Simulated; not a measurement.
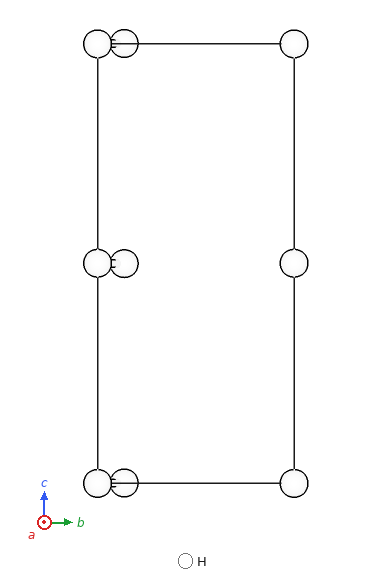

Crystal structure, ball-and-stick style, seen along the a axis. The wireframe shows the unit cell.

The cell measures a = 3.191 Å, b = 3.191 Å, c = 6.314 Å, α = 90.00°, β = 90.00°, γ = 117.78°.

The composition is H.

Q: Describe the environment of the H atoms.

A: One H at about 0.7 Å.

Q: What is the topology of the bonding, in broad terms?

A: The bonds build separate H2 groups.

Source of the structure: a structure listed in the Materials Project. Earlier steps of the study may have refined or changed the cell and positions. The program was used for an electronic-structure calculation on it.

Run time: the PBE single point with spin-orbit coupling behind this (4 atoms in its input) took 2.1 s of wall time on 2 threads (processor not recorded). The program was a development build.
